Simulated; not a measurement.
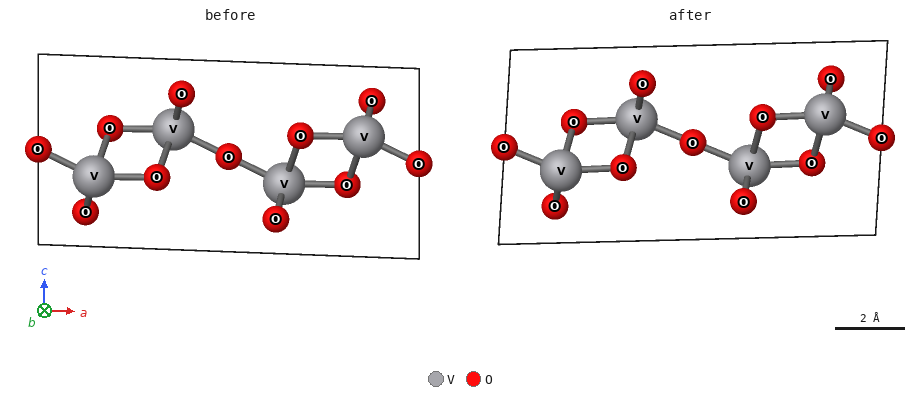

The structure of a crystal of V2O5 (set up in C2/m) before (left) and after (right) a relaxation, at one scale.

A ball-and-stick model of the conventional cell (2 times the calculation's cell), seen along the b axis. Lengths and directions refer to the drawn axes.

Case: volume × 1.03, shape and atoms relaxed.

All numbers below come from an electronic-structure code, DFT r2SCAN, scalar-relativistic, plane waves, PAW.

The input:
```yaml
crystal:
  lattice:
    - [5.5555688178, -1.4509214889, 0.2288821954]
    - [5.5555688178, 1.4509214889, 0.2288821954]
    - [-0.4400707451, 0.0, 5.5395314913]
  atoms:
    - { symbol: V, position: [0.145416289, 0.145416289, 0.3687618818] }
    - { symbol: V, position: [0.854583711, 0.854583711, 0.6312381182] }
    - { symbol: O, position: [0.0, 0.0, 0.5] }
    - { symbol: O, position: [0.6237811356, 0.6237811356, 0.1805694231] }
    - { symbol: O, position: [0.3762188644, 0.3762188644, 0.8194305769] }
    - { symbol: O, position: [0.311306291, 0.311306291, 0.3761299959] }
    - { symbol: O, position: [0.688693709, 0.688693709, 0.6238700041] }
basis:
  ecutwfc: 500
kpoints:
  mp_grid: { grid: [10, 10, 6] }
hamiltonian:
  xc: r2scan
scf:
  occupations: { method: gaussian, width: 0.02 }
output:
  forces: true
  stress: true
  eigenvalues: true
relax:
  adjacent_minimum: "off"
  f_tol: 0.01
  max_steps: 30
  cell: { stress_tol: 0.1, fix: [volume] }
```

Launched with:
```bash
dft run input.yaml --threads 2 --pin off --max-ram 5120MiB --backend cpu --events-out ev --progress --plain --runs-dir out
```

### Describe what moved and what it gained.

The run was cut off at its time limit before the relaxation converged, so the last structure is only a point on the way. The energy falls by 46.9 meV per cell of the calculation in 7 accepted moves (8 points after the start). The largest force component goes from 0.56 to 0.057 eV/Å. The pressure goes from −5.55 to −0.04 GPa. The line search rejected the trial step at point 6 of the run, counted from 0. The largest moves relative to the cell, 0.23 Å, are those of O4 and O5. O5 goes along [−2 0 −1]. By element the largest moves are O 0.23 Å, V 0.10 Å. The drawn cell changes at constant volume: a 11.121 → 11.011 Å (−1.0 %), b 2.902 → 2.874 Å (−1.0 %), c 5.557 → 5.685 Å (+2.3 %), β 92.2° → 85.0°. Near-neighbour distances that change, for instance: V1–V2 3.063 → 3.031 Å, V1–V1 2.902 → 2.874 Å, V1–O7 2.072 → 2.051 Å, V1–O6 1.844 → 1.824 Å. The space group stays C2/m (No. 12).

Time and hardware: the r2SCAN fixed-volume relaxation behind this (7 atoms in its input) was stopped at its time limit after 5.8 min of wall time on 2 threads of Arm Neoverse V2, with a peak memory of 1.1 GiB. The host was shared, so the time is rough. The program was a development build.
